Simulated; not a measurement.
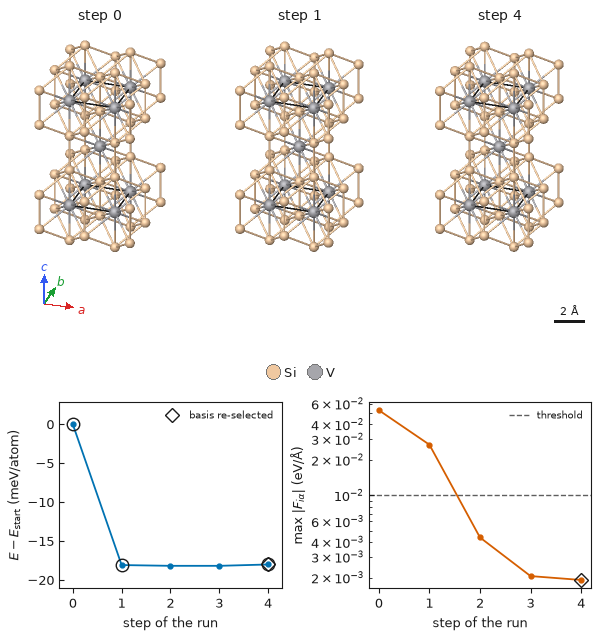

Frames of a relaxation of crystalline VSi₂ (a generated structure, set up in I4/mmm), marked on the history of the run. The picture is a ball-and-stick view of the conventional cell (2 times the calculation's cell), seen from a free direction. Lengths and directions refer to the drawn axes.

Case: Mo → V on all its sites, cell and atoms relaxed.

These are results of an electronic-structure code, DFT PBE, scalar-relativistic, plane waves, PAW, not measurements. Set-up: plane-wave cutoff 420 eV; k-point mesh 18 × 18 × 18; occupations gaussian; smearing width 0.1 eV; no spin polarisation; cell and atoms relaxed; force threshold 0.01 eV/Å; at most 60 steps.

Describe the path.

Answer. After 3 accepted moves (4 points after the start) the energy has fallen by 18.0 meV per atom. Largest force component: 0.053 eV/Å at the start, 0.0019 eV/Å at the end. Pressure: −7.61 GPa at the start and 0.00 GPa at the end. At 1 point the geometry stayed and the basis and grid were re-selected for the new cell (energy shift of 0.2 meV per atom at most each time). No atom moves by more than 0.005 Å relative to the cell. The drawn cell changes as follows: a = b 3.211 → 3.141 Å (−2.2 %), c 7.859 → 7.809 Å (−0.6 %); the volume changes by −5.0 %. Among the contacts that change: Si–V 2.614 → 2.566 Å, Si–Si 2.635 → 2.590 Å, Si–Si 2.592 → 2.571 Å, Si–V 2.634 → 2.619 Å. The space group stays I4/mmm (No. 139). Cost: 3.5 min on 1 thread of Intel(R) Xeon(R) Processor @ 2.50GHz (Skylake/Cascade Lake), on a shared host, peak memory 0.66 GiB. Energy changes below include the shifts from bases selected anew. From step 0 to 1: volume −4.8 %, energy −18.1 meV per atom. From step 1 to 4: volume −0.2 %, energy +0.1 meV per atom.

```csv
step,"E − E(0), meV/atom","largest force component, eV/Å","pressure, GPa","volume, Å³/atom",note
0,0.00,0.0528,-7.61,13.506,
1,-18.07,0.0269,-0.36,12.860,
2,-18.16,0.0044,0.04,12.835,
3,-18.17,0.0021,0.00,12.837,
4,-17.99,0.0019,0.00,12.837,"same geometry, new basis"
```
